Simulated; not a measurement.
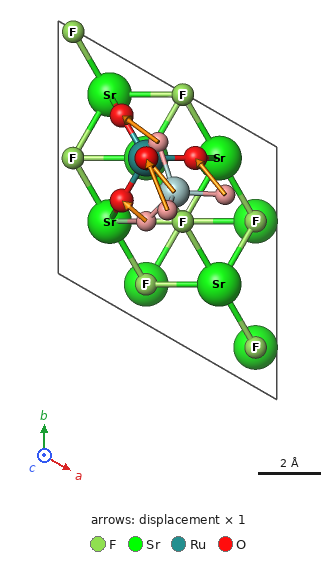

This is a constrained relaxation of a slab of composition Sr₈RuO₄F₁₆ (cut from the Fm-3m phase). The starting structure is drawn faded, the final one solid; orange arrows show the displacements, at their true length.

The picture is a ball-and-stick view of the cell of the calculation, outlined in the plane, without the vacuum (origin shifted), seen along the c axis.

Case: 1 RuO4 a cell, tilted, over a bridge Sr-F site. The slab is the (1 1 1) face of SrF2 with RuO4 on it. 12 atoms are held fixed.

All numbers below come from DFT PBE+D3(BJ), scalar-relativistic, plane waves, PAW. (plane-wave cutoff 420 eV; k-point mesh 2 × 2 × 1; occupations gaussian; smearing width 0.05 eV; no spin polarisation; dipole correction; atoms relaxed in a fixed cell; force threshold 0.04 eV/Å; at most 100 steps)

Q: What did the optimiser do to the structure, and how much energy did it gain?

A: The energy falls by 0.309 eV per cell of the calculation in 16 accepted moves (17 points after the start). The largest force component left free by the constraints goes from 0.81 to 0.013 eV/Å. 1 step only repeated the SCF at the same geometry. An O atom moves most: 1.85 Å at 80° to the normal (−c side). By element the largest moves are O 1.85 Å, Ru 1.50 Å, F 0.02 Å, Sr 0.01 Å. The lattice vectors keep their values. Among the contacts that change: O–Sr 4.481 → 3.085 Å, O–Sr 3.768 → 3.074 Å, O–Sr 3.125 → 3.077 Å, F–Sr 2.474 → 2.493 Å. New near contacts form: O–Sr (3.77 → 3.07 Å), O–Sr (4.48 → 3.09 Å). Bond angles that change, for instance: Sr–O–Ru 142.5° → 124.8°.

Limits of the set-up: the periodic images lie only 8.2 Å apart, so the values are limited by the cell's size.

Timing: the PBE+D3(BJ) relaxation behind this (29 atoms in its input) needed 4.3 min of wall time on 4 threads of Arm Neoverse V2, with a peak memory of 3.8 GiB. The command was `dft run input.yaml --threads 4 --pin off --max-ram 12288MiB --backend cpu --events-out ev --progress --plain --runs-dir out`. The host was shared with other jobs. The program was a development build.
